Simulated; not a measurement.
## SiC: a failed or faulty run and its cure

System: SiC (P1, 8 atoms in the cell).
Method of run 1: DFT, PBE, plane waves, PAW.

The structure derives from a Materials Project entry. Text and figures count atoms from 1; the logs count them from 0 in places.

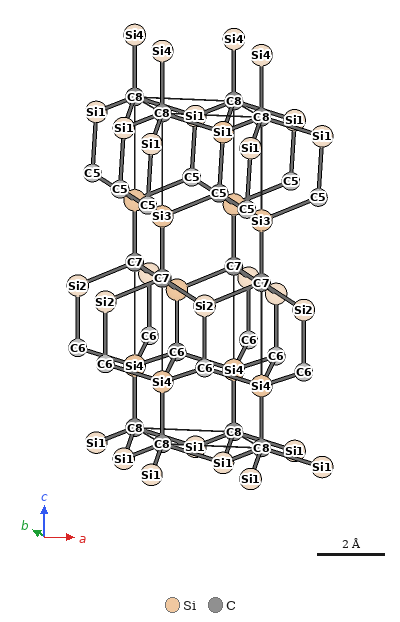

The structure (ball-and-stick view of the cell of the calculation, seen slightly off an axis; neighbours outside the cell are drawn fainter; atoms are numbered from 1 in the order of the input). An atom can appear more than once, as a periodic image. Near neighbours in the periodic cell (some may lie outside the picture): Si has 4 C at 1.68 to 2.04 Å; C has 4 Si at 1.68 to 2.04 Å.

## Input file, run 1
```yaml
crystal:
  lattice:
    - [3.0756941497, 0.0, 0.0]
    - [-1.5378470748, 2.6636292679, 0.0]
    - [0.0, 0.0, 10.07064648]
  atoms:
    - { symbol: Si, position: [0.6885294258, 0.2736031645, 0.93784198] }
    - { symbol: Si, position: [0.3333333333, 0.6666666667, 0.43784198] }
    - { symbol: Si, position: [0.0, 0.0, 0.68789438] }
    - { symbol: Si, position: [0.0, 0.0, 0.18789438] }
    - { symbol: C, position: [0.6666666667, 0.3333333333, 0.74980259] }
    - { symbol: C, position: [0.3333333333, 0.6666666667, 0.24980259] }
    - { symbol: C, position: [0.0, 0.0, 0.50046005] }
    - { symbol: C, position: [0.0, 0.0, 0.00046005] }
basis:
  ecutwfc: 420
kpoints:
  mp_grid: { grid: [12, 12, 4] }
hamiltonian:
  xc: pbe
scf:
  occupations: { method: gaussian, width: 0.05 }
  conv_thr: 0.3
  max_iter: 60
output:
  forces: true
  eigenvalues: true
  stress: true
```

Launched with:
```bash
dft run input.yaml --threads 2 --pin off --max-ram 5120MiB --backend cpu --events-out ev --progress --plain --runs-dir out
```

Hardware: 2 threads of Intel Xeon (Granite Rapids), 32 GiB of memory available, shared host.

## Output (run 1)
```
Error: YAML parse error: error: line 23 column 3: unknown field `conv_thr`, expected one of max_iter, algorithm, n_extra_bands, self_checks, convergence, lower_state_search, omitted_lower_state_checks, lower_solution_reach, mixing, occupations, eigensolver, initial_density, exx
  --> <input>:23:3
   |
21 | scf:
22 |   occupations: { method: gaussian, width: 0.05 }
23 |   conv_thr: 0.3
   |   ^ unknown field `conv_thr`, expected one of max_iter, algorithm, n_extra_bands, self_checks, convergence, lower_state_search, omitted_lower_state_checks, lower_solution_reach, mixing, occupations, eigensolver, initial_density, exx
24 |   max_iter: 60
25 | output:
   |
```

What went wrong, and how is the input to be mended?

The input was spoiled on purpose: a keyword of another program (`scf.conv_thr`). The program refused the input: “YAML parse error: error: line 23 column 3: unknown field `conv_thr`, expected one of max_iter, algorithm, n_extra_bands, self_checks, convergence, lower_state_search, omitted_lower_state_checks, lower_solution_reach, mixing, occupations, eigensolver, initial_density, exx --> <input>:23:3 | 21 | scf: 22 | occupations: …”

A run of the same system that converges differs from this input as follows (lines with − go, lines with + come):
```diff
-  conv_thr: 0.3
-  max_iter: 60
```

## Output, shortened to warnings, some set-up lines, iterations and results (run 2)
```
Basis set: ecut = 420 eV, 1605 PW (Γ), exchange–correlation on 48×48×144 points (8 copies of the dense FFT grid, shifted against one another)
Symmetry: 1 space group operations
k-points: 292 of 576 (time reversal used)
Initial density: superposition of atomic densities (neutral atoms: chi_scale 0, normalization atom), corrected by the library's trained network
[...]
SCF iter   1: F=—  HF=-3548.037065 eV  |F-HF|=—  |Δ(HF+E_count)|=         —  Δρ=2.76e-3  dr2=6.99e-3  ethr=1.77e-3  ⟨swp⟩=6.3  Hψ=39851  notcnv=0  defer=33
SCF iter   2: F=—  HF=-3548.036808 eV  |F-HF|=—  |Δ(HF+E_count)|=   2.57e-4  Δρ=8.88e-4  dr2=4.01e-4  ethr=2.18e-5  ⟨swp⟩=2.2  Hψ=13201  notcnv=0  defer=249
SCF iter   3: F=—  HF=-3548.037049 eV  |F-HF|=—  |Δ(HF+E_count)|=   2.42e-4  Δρ=3.48e-4  dr2=5.65e-5  ethr=1.25e-6  ⟨swp⟩=2.7  Hψ=11090  notcnv=0  defer=44
SCF iter   4: F=—  HF=-3548.037037 eV  |F-HF|=—  |Δ(HF+E_count)|=   1.21e-5  Δρ=9.40e-5  dr2=1.19e-5  ethr=1.77e-7  ⟨swp⟩=2.0  Hψ=9803  notcnv=0  defer=44
SCF iter   5: F=—  HF=-3548.037038 eV  |F-HF|=—  |Δ(HF+E_count)|=   1.14e-6  Δρ=2.65e-5  dr2=3.14e-7  ethr=3.72e-8  ⟨swp⟩=2.0  Hψ=9305  notcnv=0  defer=44
SCF iter   6: F=-3548.037039 eV  HF=-3548.037039 eV  |F-HF|=9.70e-9  |Δ(HF+E_count)|=   5.21e-7  Δρ=3.98e-6  dr2=8.46e-9  ethr=3.13e-10  ⟨swp⟩=9.0  Hψ=31335  notcnv=0
SCF 1 converged in 6 iterations: F = -3548.037039 eV  dr2 = 8.46e-9
SCF converged after 6 iterations
Free energy (F): -3548.037039 eV
Harris-Foulkes:  -3548.037039 eV  (|F-HF|=9.70e-9)
Internal energy: -3548.037039 eV  (E = F + TS)
E sigma→0 (E₀):  -3548.037039 eV
Fermi energy:    10.844685 eV
--- Per-component energies (eV) ---
  E_band       = 115.496200
  E_kinetic    = 544.453455
  E_local      = -421.204037  (includes V_loc(G=0)·N_el)
  E_nonlocal   = 208.104898
  E_hartree    = 129.602752
  E_xc         = -422.487472
  E_vxc        = -438.071440  (∫ρ·V_xc dr)
  E_paw        = -2448.490822  (= ΣΔE_a)
  E_vpaw       = -36.992037  (= ΣTr[D̂ρ^β])
  E_aug_tail   = 0.000057  (compensation charges beyond the density's cutoff)
  E_ewald      = -1138.015869
  E_smearing   = -0.000000  (= −TS)
  E_closure    = -0.000000  (closes the sum)
  Σ components = -3548.037039   (vs F -3548.037039, Δ=0.00e0)
--- Forces (eV/Å), atoms counted from 1 ---
  atom   1  Si    -4.75428650     3.31577149    -1.10368264
  atom   2  Si    -0.01332144     0.01340961    -0.00559778
  atom   3  Si     0.07144608    -0.04763557    -0.02504414
  atom   4  Si     0.04829172    -0.05230623    -0.03212474
  atom   5  C      0.33788153    -0.33641746     0.13354042
  atom   6  C     -0.01362350     0.01556459    -0.00165507
  atom   7  C      0.03516273    -0.03619032    -0.00903580
  atom   8  C      4.28846099    -2.87220961     1.04359547
  max |Σ_I F_I| component: 1.35e-5 eV/Å
--- Stress (GPa, compression-positive) ---
        9.249972      -3.529932       3.412266
       -3.529933       3.670570      -1.792692
        3.412265      -1.792692       4.586174
  P = ⅓ Tr σ = 5.8356 GPa (58.356 kbar)
```

## The two runs side by side

| quantity | run 1 | run 2 |
| --- | --- | --- |
| outcome | refused | converged |
| free energy per atom (eV) | – | −443.5046 |
| gap on the mesh (eV) | – | 1.75 |
| pressure (GPa) | – | 5.84 |
| volume per atom (Å³) | – | 10.31 |
| largest force (eV/Å) | – | 5.900 |
| SCF iterations | – | 6 |
| irreducible k-points | – | 292 |
| plane waves at Γ | – | 1605 |
